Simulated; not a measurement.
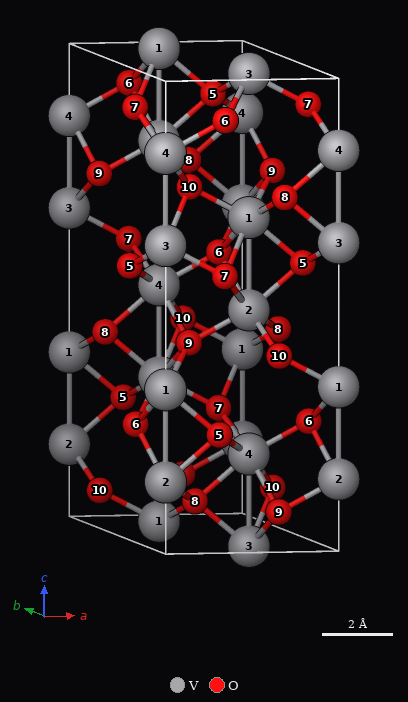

The structure as given in the input (ball-and-stick view of the cell 3 times as large as that of the calculation, set on its symmetry axes, seen at an oblique angle; atoms are numbered from 1 in the order of the input). An atom can appear more than once, as a periodic image.

**Geometry relaxation, with input and output: V2O3 (part 1 of 2)**

System: V2O3 (R-3c, 10 atoms in the cell).
Method: DFT r2SCAN, scalar-relativistic, plane waves, PAW, spin-polarised.

The structure derives from an entry of the Crystallography Open Database. Figures and captions count atoms from 1; the log counts them from 0 in places.

### Input
```yaml
crystal:
  lattice:
    - [2.4849062437, 1.4346612887, 4.6771658272]
    - [-2.4849062437, 1.4346612887, 4.6771658272]
    - [0.0, -2.8693225774, 4.6771658272]
  atoms:
    - { symbol: V, position: [0.3475537877, 0.3475537877, 0.3475537877], spin: 1.7 }
    - { symbol: V, position: [0.1524462123, 0.1524462123, 0.1524462123], spin: 1.7 }
    - { symbol: V, position: [0.6524462123, 0.6524462123, 0.6524462123], spin: 1.7 }
    - { symbol: V, position: [0.8475537877, 0.8475537877, 0.8475537877], spin: 1.7 }
    - { symbol: O, position: [0.561221498, 0.938778502, 0.25] }
    - { symbol: O, position: [0.25, 0.561221498, 0.938778502] }
    - { symbol: O, position: [0.938778502, 0.25, 0.561221498] }
    - { symbol: O, position: [0.438778502, 0.061221498, 0.75] }
    - { symbol: O, position: [0.75, 0.438778502, 0.061221498] }
    - { symbol: O, position: [0.061221498, 0.75, 0.438778502] }
basis:
  ecutwfc: 500
  ecutrho_ratio: 4
kpoints:
  mp_grid: { grid: [6, 6, 6] }
hamiltonian:
  xc: r2scan
scf:
  occupations: { method: gaussian, width: 0.05 }
output:
  forces: true
  stress: true
  eigenvalues: true
  populations: true
magnetization:
  spin_polarized: true
relax:
  f_tol: 0.01
  max_steps: 40
  cell: { stress_tol: 0.1, fix: [volume] }
```

Command:
```bash
dft run input.yaml --threads 4 --pin off --max-ram 10240MiB --backend cpu --events-out ev --progress --plain --runs-dir out
```

### Output
```
Engine: dft, x86_64-unknown-linux-gnu
Pseudopotentials: kind: paw
Pseudopotential: V, paw, valence charge 13, recommended cutoff 500 eV (meta_gga), V.paw
Pseudopotential: O, paw, valence charge 6, recommended cutoff 500 eV (meta_gga), O.paw
Functional definition: r2SCAN
  parameter k0 = 0.174
  parameter k1 = 0.065
  parameter a1 = 4.9479
  exchange = r2scan_x(k0 = k0, k1 = k1, a1 = a1)
  correlation = r2scan_c
Crystal: 10 atoms, lattice volume = 100.045 Å³
Basis set: ecut = 500 eV, 2543 PW (Γ), exchange–correlation on 180×180×180 points (64 copies of the dense FFT grid, shifted against one another)
Bands: 58, of which v1, the nominal top of the filled ones, is band 44 counted from 1 (43 counted from 0)
Symmetry: 12 space group operations
Space group: R-3c (ITA 167), of the structure as read, at distance tolerance 4.6e-5 Å
Magnetic group: BNS 167.103 (UNI 1333), of the structure as read, at distance tolerance 4.6e-5 Å
k-points: 32 of 216
Non-local potential: V, projectors of the file, l = 0: 3, l = 1: 2, l = 2: 3, l = 3: 1
Non-local potential: O, projectors of the file, l = 0: 2, l = 1: 2, l = 2: 1
PAW form: soft (Blöchl's): semilocal exchange-correlation on the pseudo side does not see the compensation charge
PAW frozen core: V, regenerated for the run's functional (the file was generated under x = pbe(κ = 0.804, μ = 0.2195149727645171), c = pbe(β = 0.06672455060314922))
PAW frozen core: O, regenerated for the run's functional (the file was generated under x = pbe(κ = 0.804, μ = 0.2195149727645171), c = pbe(β = 0.06672455060314922))
PAW one-centre angular grid: V, 590 points (default); XC on 160 Gauss nodes
PAW one-centre angular grid: O, 302 points (default); XC on 160 Gauss nodes
Initial density: superposition of atomic densities (chi_scale 0.1, normalization cell, long waves kept (reshape's long-wave potential 0.00 eV rms))
Starting moments: Σ|m| = 6.8 μB on 4 of 10 sites
Initial wavefunctions: pseudopotential atomic-orbital guess
Functional: x = r2scan, c = r2scan; τ floored in thin density (d = 2e-4 eV/Å³)
SCF iter   1: F=—  HF=-15087.562422 eV  |F-HF|=—  |Δ(HF+E_count)|=         —  Δρ=4.76e-2 (↑4.76e-2 ↓2.52e-2)  dr2=2.81e0  dr2_τ=1.60e-1  dr2_m=5.30e-1  M=7.068 μB ∫|m|=7.373 μB  β_m=1.00  ethr=3.10e-3  ⟨swp⟩=6.4  Hψ=12838  notcnv=0  defer=2
Mixer restart at iter 1: flushing history
preconditioner: auto → Kerker (q_TF=auto, 2.671 Å⁻¹)  [metal: Δε(μ)=0.001 eV  Ē_g=10.625 eV  σ=0.050 eV  W_gap=0.02  n_scr=26 (ndim 8)  ℏωp=27.8 eV  f_vac=0.000  D(μ)=15.03/eV (n_scr^D=228)]
spin=Collinear: Kerker preconditioning applied to the charge; magnetization (m = ρ↑ − ρ↓) channel mixes plain (no charge-response kernel on spin).
SCF iter   2: F=—  HF=-15089.199014 eV  |F-HF|=—  |Δ(HF+E_count)|=    1.64e0  Δρ=3.51e-2 (↑3.51e-2 ↓1.96e-2)  dr2=2.02e0  dr2_τ=3.55e-2  dr2_m=1.70e-1  M=7.985 μB ∫|m|=8.092 μB  β_m=1.00  ethr=3.10e-3  ⟨swp⟩=3.0  Hψ=7570  notcnv=0  defer=279  κ⁻¹=1.0e0(r=1)
SCF iter   3: F=—  HF=-15089.937737 eV  |F-HF|=—  |Δ(HF+E_count)|=   7.39e-1  Δρ=2.32e-2 (↑1.47e-2 ↓2.32e-2)  dr2=8.88e-1  dr2_τ=1.48e-2  dr2_m=1.28e-1  M=8.000 μB ∫|m|=8.154 μB  β_m=1.00  ethr=2.29e-3  ⟨swp⟩=2.5  Hψ=6190  notcnv=0  defer=279  κ⁻¹=2.8e-1(r=2)
SCF iter   4: F=—  HF=-15090.458984 eV  |F-HF|=—  |Δ(HF+E_count)|=   5.21e-1  Δρ=1.24e-2 (↑1.06e-2 ↓1.24e-2)  dr2=4.95e-1  dr2_τ=4.67e-3  dr2_m=1.22e-2  M=8.000 μB ∫|m|=8.192 μB  β_m=1.00  ethr=1.01e-3  ⟨swp⟩=2.0  Hψ=4734  notcnv=0  defer=286  κ⁻¹=1.2e-1(r=3)
SCF iter   5: F=—  HF=-15090.466002 eV  |F-HF|=—  |Δ(HF+E_count)|=   7.02e-3  Δρ=6.06e-3 (↑4.86e-3 ↓6.06e-3)  dr2=9.52e-2  dr2_τ=2.30e-3  dr2_m=1.65e-3  M=8.000 μB ∫|m|=8.288 μB  β_m=1.00  ethr=5.63e-4  ⟨swp⟩=2.5  Hψ=7651  notcnv=0  defer=301  κ⁻¹=4.7e-3(r=4)
SCF iter   6: F=—  HF=-15090.564340 eV  |F-HF|=—  |Δ(HF+E_count)|=         —  Δρ=3.79e-3 (↑3.79e-3 ↓2.95e-3)  dr2=3.56e-2  dr2_τ=8.10e-4  dr2_m=1.31e-3  M=8.000 μB ∫|m|=8.269 μB  β_m=1.00  ethr=1.08e-4  ⟨swp⟩=3.0  Hψ=7265  notcnv=0  defer=310
Mixer restart at iter 6: flushing history
SCF iter   7: F=—  HF=-15090.583867 eV  |F-HF|=—  |Δ(HF+E_count)|=   1.95e-2  Δρ=2.49e-3 (↑2.49e-3 ↓2.38e-3)  dr2=2.37e-2  dr2_τ=3.84e-4  dr2_m=8.01e-5  M=8.000 μB ∫|m|=8.252 μB  β_m=1.00  ethr=4.05e-5  ⟨swp⟩=1.9  Hψ=4285  notcnv=0  defer=310  κ⁻¹=1.0e0(r=1)
SCF iter   8: F=—  HF=-15090.599856 eV  |F-HF|=—  |Δ(HF+E_count)|=   1.60e-2  Δρ=1.04e-3 (↑1.01e-3 ↓1.04e-3)  dr2=6.25e-3  dr2_τ=4.95e-5  dr2_m=1.12e-4  M=8.000 μB ∫|m|=8.236 μB  β_m=1.00  ethr=2.69e-5  ⟨swp⟩=2.0  Hψ=6448  notcnv=0  defer=310  κ⁻¹=4.8e-2(r=2)
SCF iter   9: F=—  HF=-15090.598551 eV  |F-HF|=—  |Δ(HF+E_count)|=   1.30e-3  Δρ=7.29e-4 (↑7.29e-4 ↓6.94e-4)  dr2=2.11e-3  dr2_τ=2.90e-5  dr2_m=1.32e-5  M=8.000 μB ∫|m|=8.243 μB  β_m=1.00  ethr=7.11e-6  ⟨swp⟩=2.6  Hψ=5537  notcnv=0  defer=310  κ⁻¹=1.0e-2(r=3)
SCF iter  10: F=—  HF=-15090.599732 eV  |F-HF|=—  |Δ(HF+E_count)|=   1.18e-3  Δρ=3.82e-4 (↑3.11e-4 ↓3.82e-4)  dr2=4.71e-4  dr2_τ=6.37e-6  dr2_m=2.92e-5  M=8.000 μB ∫|m|=8.252 μB  β_m=1.00  ethr=2.40e-6  ⟨swp⟩=2.0  Hψ=5610  notcnv=0  defer=310  κ⁻¹=3.3e-3(r=4)
SCF iter  11: F=—  HF=-15090.599930 eV  |F-HF|=—  |Δ(HF+E_count)|=   1.97e-4  Δρ=2.02e-4 (↑2.02e-4 ↓1.92e-4)  dr2=9.40e-5  dr2_τ=2.64e-6  dr2_m=1.01e-6  M=8.000 μB ∫|m|=8.247 μB  β_m=1.00  ethr=5.36e-7  ⟨swp⟩=2.3  Hψ=5884  notcnv=0  defer=310  κ⁻¹=9.3e-4(r=5)
SCF iter  12: F=—  HF=-15090.599891 eV  |F-HF|=—  |Δ(HF+E_count)|=   3.86e-5  Δρ=1.29e-4 (↑1.15e-4 ↓1.29e-4)  dr2=2.22e-5  dr2_τ=1.10e-6  dr2_m=6.44e-7  M=8.000 μB ∫|m|=8.245 μB  β_m=1.00  ethr=1.07e-7  ⟨swp⟩=2.1  Hψ=5976  notcnv=0  defer=310  κ⁻¹=4.5e-4(r=6)
SCF iter  13: F=—  HF=-15090.599931 eV  |F-HF|=—  |Δ(HF+E_count)|=   4.00e-5  Δρ=5.07e-5 (↑5.07e-5 ↓3.35e-5)  dr2=2.03e-6  dr2_τ=8.92e-8  dr2_m=2.03e-7  M=8.000 μB ∫|m|=8.246 μB  β_m=1.00  ethr=2.52e-8  ⟨swp⟩=2.0  Hψ=6535  notcnv=0  defer=310  κ⁻¹=8.0e-5(r=7)
SCF iter  14: F=—  HF=-15090.599937 eV  |F-HF|=—  |Δ(HF+E_count)|=   6.32e-6  Δρ=3.05e-5 (↑3.05e-5 ↓2.44e-5)  dr2=9.70e-7  dr2_τ=2.59e-8  dr2_m=1.22e-8  M=8.000 μB ∫|m|=8.246 μB  β_m=1.00  ethr=2.30e-9  ⟨swp⟩=2.0  Hψ=6354  notcnv=0  defer=310  κ⁻¹=5.5e-6(r=8)
SCF iter  15: F=—  HF=-15090.599937 eV  |F-HF|=—  |Δ(HF+E_count)|=   1.24e-7  Δρ=1.02e-5 (↑1.02e-5 ↓9.46e-6)  dr2=1.46e-7  dr2_τ=4.16e-9  dr2_m=1.08e-8  M=8.000 μB ∫|m|=8.246 μB  β_m=1.00  ethr=1.10e-9  ⟨swp⟩=2.3  Hψ=6575  notcnv=0  defer=310  κ⁻¹=2.2e-6(r=8)
SCF iter  16: F=—  HF=-15090.599938 eV  |F-HF|=—  |Δ(HF+E_count)|=   2.51e-7  Δρ=4.73e-6 (↑4.73e-6 ↓4.27e-6)  dr2=3.08e-8  dr2_τ=1.41e-9  dr2_m=8.75e-10  M=8.000 μB ∫|m|=8.246 μB  β_m=1.00  ethr=1.66e-10  ⟨swp⟩=2.0  Hψ=6168  notcnv=0  defer=310  κ⁻¹=3.7e-6(r=8)
SCF iter  17: F=—  HF=-15090.599938 eV  |F-HF|=—  |Δ(HF+E_count)|=   1.09e-7  Δρ=2.88e-6 (↑2.88e-6 ↓2.56e-6)  dr2=1.20e-8  dr2_τ=3.64e-10  dr2_m=1.23e-10  M=8.000 μB ∫|m|=8.246 μB  β_m=1.00  ethr=3.50e-11  ⟨swp⟩=2.0  Hψ=5004  notcnv=0  defer=310  κ⁻¹=1.5e-6(r=8)
SCF iter  18: F=-15090.599938 eV  HF=-15090.599938 eV  |F-HF|=8.49e-9  |Δ(HF+E_count)|=   1.82e-8  Δρ=1.76e-6 (↑1.76e-6 ↓1.61e-6)  dr2=3.99e-9  dr2_τ=1.57e-10  dr2_m=3.14e-11  M=8.000 μB ∫|m|=8.246 μB  ethr=1.36e-11  ⟨swp⟩=7.0  Hψ=13449  notcnv=0
SCF 1 converged in 18 iterations: F = -15090.599938 eV  dr2 = 3.99e-9
  greatest PAW one-centre occupation: 1.003 electrons in one spin orbital (limit 2), on the V atom at site 3 (counted from 0), in its partial waves of l = 1
relax step   1: F+E_penalty+E_count = -15090.59993783 eV  Δ(F+E_penalty+E_count) = +0.000e0 eV  max|allowed force component| = 1.896e-2 eV/Å  Δτ_max = 0.0000 Å  P = +0.098 GPa  Ω = 100.045 Å³  fix = [volume]  reactions: volume +0.098 GPa  (18 SCF iters, dr2 threshold 1.00e-7 eV, accepted)
Basis set: ecut = 500 eV, 2537 PW (Γ), exchange–correlation on 180×180×180 points (64 copies of the dense FFT grid, shifted against one another)
Initial density: handed on by an earlier stage of this run
Starting moments: Σ|m| = 6.8 μB on 4 of 10 sites; this step starts from the density that it was given
Initial wavefunctions: those handed on with the density
iter 1 solved again at ethr=5.13e-8 eV; its pass at ethr=3.10e-3 eV (dr2=4.51e-5 eV) is discarded
SCF iter   1: F=—  HF=-15090.599963 eV  |F-HF|=—  |Δ(HF+E_count)|=         —  Δρ=2.78e-4 (↑2.78e-4 ↓1.04e-4)  dr2=4.52e-5  dr2_τ=1.60e-4  dr2_m=1.75e-5  M=8.000 μB ∫|m|=8.246 μB  β_m=1.00  ethr=5.13e-8  ⟨swp⟩=3.0  Hψ=16453  notcnv=0
preconditioner: auto → Kerker (q_TF=auto, 2.372 Å⁻¹)  [metal: Δε(μ)=0.006 eV  Ē_g=10.789 eV  σ=0.050 eV  W_gap=0.07  n_scr=20 (ndim 8)  ℏωp=27.8 eV  f_vac=0.023  D(μ)=4.62/eV (n_scr^D=46)]
spin=Collinear: Kerker preconditioning applied to the charge; magnetization (m = ρ↑ − ρ↓) channel mixes plain (no charge-response kernel on spin).
SCF iter   2: F=—  HF=-15090.600102 eV  |F-HF|=—  |Δ(HF+E_count)|=   1.39e-4  Δρ=1.28e-4 (↑1.28e-4 ↓1.01e-4)  dr2=2.22e-5  dr2_τ=5.69e-7  dr2_m=2.84e-7  M=8.000 μB ∫|m|=8.246 μB  β_m=1.00  ethr=5.13e-8  ⟨swp⟩=2.0  Hψ=6529  notcnv=0  κ⁻¹=1.0e0(r=1)
SCF iter   3: F=—  HF=-15090.600104 eV  |F-HF|=—  |Δ(HF+E_count)|=   2.39e-6  Δρ=7.47e-5 (↑7.31e-5 ↓7.47e-5)  dr2=9.99e-6  dr2_τ=1.92e-7  dr2_m=8.92e-9  M=8.000 μB ∫|m|=8.246 μB  β_m=1.00  ethr=2.53e-8  ⟨swp⟩=1.0  Hψ=3712  notcnv=0  κ⁻¹=1.6e-2(r=2)
SCF iter   4: F=—  HF=-15090.600107 eV  |F-HF|=—  |Δ(HF+E_count)|=   3.04e-6  Δρ=1.77e-5 (↑1.51e-5 ↓1.77e-5)  dr2=5.86e-7  dr2_τ=1.73e-8  dr2_m=2.49e-8  M=8.000 μB ∫|m|=8.246 μB  β_m=1.00  ethr=1.14e-8  ⟨swp⟩=2.1  Hψ=5781  notcnv=0  κ⁻¹=1.4e-3(r=3)
SCF iter   5: F=—  HF=-15090.600107 eV  |F-HF|=—  |Δ(HF+E_count)|=   2.43e-7  Δρ=1.06e-5 (↑1.06e-5 ↓1.04e-5)  dr2=2.23e-7  dr2_τ=7.49e-9  dr2_m=1.09e-9  M=8.000 μB ∫|m|=8.246 μB  β_m=1.00  ethr=6.66e-10  ⟨swp⟩=2.1  Hψ=5951  notcnv=0  κ⁻¹=2.4e-4(r=4)
SCF iter   6: F=-15090.600108 eV  HF=-15090.600108 eV  |F-HF|=1.63e-8  |Δ(HF+E_count)|=   6.64e-8  Δρ=4.53e-6 (↑4.32e-6 ↓4.53e-6)  dr2=2.83e-8  dr2_τ=1.33e-9  dr2_m=4.91e-10  M=8.000 μB ∫|m|=8.246 μB  ethr=1.56e-10  ⟨swp⟩=3.6  Hψ=9899  notcnv=0
SCF 2 converged in 6 iterations: F = -15090.600108 eV  dr2 = 2.83e-8
relax step   2: F+E_penalty+E_count = -15090.60010757 eV  Δ(F+E_penalty+E_count) = -1.697e-4 eV  max|allowed force component| = 4.274e-3 eV/Å  Δτ_max = 0.0012 Å  P = +0.068 GPa  Ω = 100.045 Å³  energy of the carried Pulay correction = +2.759e-17 eV  fix = [volume]  reactions: volume +0.068 GPa  (6 SCF iters, dr2 threshold 1.37e-7 eV, accepted)
Basis set: ecut = 500 eV, 2537 PW (Γ), exchange–correlation on 160×160×160 points (64 copies of the dense FFT grid, shifted against one another)
Initial wavefunctions: pseudopotential atomic-orbital guess (no wavefunctions were taken with the density)
iter 1 solved again at ethr=1.34e-8 eV; its pass at ethr=3.10e-3 eV (dr2=1.18e-5 eV) is discarded
SCF iter   1: F=—  HF=-15090.600100 eV  |F-HF|=—  |Δ(HF+E_count)|=         —  Δρ=2.33e-5 (↑2.33e-5 ↓1.89e-5)  dr2=1.24e-7  dr2_τ=4.74e-9  dr2_m=1.59e-8  M=8.000 μB ∫|m|=8.246 μB  β_m=1.00  ethr=1.34e-8  ⟨swp⟩=4.8  Hψ=24949  notcnv=0
preconditioner: auto → Kerker (q_TF=auto, 2.372 Å⁻¹)  [metal: Δε(μ)=0.006 eV  Ē_g=10.789 eV  σ=0.050 eV  W_gap=0.07  n_scr=20 (ndim 8)  ℏωp=27.8 eV  f_vac=0.024  D(μ)=4.63/eV (n_scr^D=46)]
spin=Collinear: Kerker preconditioning applied to the charge; magnetization (m = ρ↑ − ρ↓) channel mixes plain (no charge-response kernel on spin).
SCF iter   2: F=—  HF=-15090.600102 eV  |F-HF|=—  |Δ(HF+E_count)|=   2.51e-6  Δρ=1.45e-5 (↑1.45e-5 ↓1.45e-5)  dr2=6.19e-8  dr2_τ=1.04e-7  dr2_m=1.15e-9  M=8.000 μB ∫|m|=8.246 μB  β_m=1.00  ethr=1.41e-10  ⟨swp⟩=3.0  Hψ=7033  notcnv=0  κ⁻¹=1.0e0(r=1)
SCF iter   3: F=—  HF=-15090.600103 eV  |F-HF|=—  |Δ(HF+E_count)|=   6.40e-7  Δρ=1.21e-5 (↑1.20e-5 ↓1.21e-5)  dr2=4.00e-8  dr2_τ=7.19e-8  dr2_m=3.13e-10  M=8.000 μB ∫|m|=8.246 μB  β_m=1.00  ethr=7.03e-11  ⟨swp⟩=1.1  Hψ=3718  notcnv=0  κ⁻¹=7.5e-3(r=2)
SCF iter   4: F=—  HF=-15090.600104 eV  |F-HF|=—  |Δ(HF+E_count)|=   1.43e-6  Δρ=2.70e-6 (↑2.70e-6 ↓2.64e-6)  dr2=4.68e-9  dr2_τ=3.00e-9  dr2_m=3.96e-11  M=8.000 μB ∫|m|=8.246 μB  β_m=1.00  ethr=4.55e-11  ⟨swp⟩=2.0  Hψ=5893  notcnv=0  κ⁻¹=1.9e-3(r=3)
SCF iter   5: F=—  HF=-15090.600104 eV  |F-HF|=—  |Δ(HF+E_count)|=   6.21e-8  Δρ=1.32e-6 (↑1.25e-6 ↓1.32e-6)  dr2=4.03e-9  dr2_τ=3.28e-10  dr2_m=1.99e-11  M=8.000 μB ∫|m|=8.246 μB  β_m=1.00  ethr=5.31e-12  ⟨swp⟩=2.0  Hψ=5423  notcnv=0  κ⁻¹=1.0e-3(r=4)
SCF iter   6: F=—  HF=-15090.600105 eV  |F-HF|=—  |Δ(HF+E_count)|=   6.20e-9  Δρ=5.34e-7 (↑5.34e-7 ↓5.26e-7)  dr2=5.72e-10  dr2_τ=9.07e-11  dr2_m=1.07e-12  M=8.000 μB ∫|m|=8.246 μB  β_m=1.00  ethr=4.58e-12  ⟨swp⟩=2.5  Hψ=5893  notcnv=0  κ⁻¹=9.4e-5(r=5)
SCF iter   7: F=—  HF=-15090.600105 eV  |F-HF|=—  |Δ(HF+E_count)|=   1.70e-9  Δρ=2.61e-7 (↑2.42e-7 ↓2.61e-7)  dr2=1.60e-10  dr2_τ=1.48e-11  dr2_m=1.67e-12  M=8.000 μB ∫|m|=8.246 μB  β_m=1.00  ethr=1.00e-12  ⟨swp⟩=2.0  Hψ=4733  notcnv=0  κ⁻¹=3.9e-5(r=6)
SCF iter   8: F=-15090.600105 eV  HF=-15090.600105 eV  |F-HF|=2.18e-11  |Δ(HF+E_count)|=  2.47e-10  Δρ=1.56e-7 (↑1.56e-7 ↓1.32e-7)  dr2=5.80e-11  dr2_τ=2.15e-12  dr2_m=3.95e-13  M=8.000 μB ∫|m|=8.246 μB  ethr=1.00e-12  ⟨swp⟩=2.0  Hψ=10866  notcnv=0
SCF 3 converged in 8 iterations: F = -15090.600105 eV  dr2 = 5.80e-11
relax step   3: F+E_penalty+E_count = -15090.60010450 eV  Δ(F+E_penalty+E_count) = +3.068e-6 eV  max|allowed force component| = 4.208e-3 eV/Å  Δτ_max = 0.0000 Å  P = +0.068 GPa  Ω = 100.045 Å³  fix = [volume]  reactions: volume +0.068 GPa  stress off target by 2.34e-2 GPa on what of the cell is left free  SCF on the basis re-selected at this cell (its energy is not comparable with the rows above)  (8 SCF iters)
```

Run time: the r2SCAN fixed-volume relaxation behind this (10 atoms in its input) took 1.8 min on 4 threads of Intel Xeon at 2.5 GHz (Skylake/Cascade Lake), with a peak memory of 1.1 GiB. The host was shared, and the program was a development build.
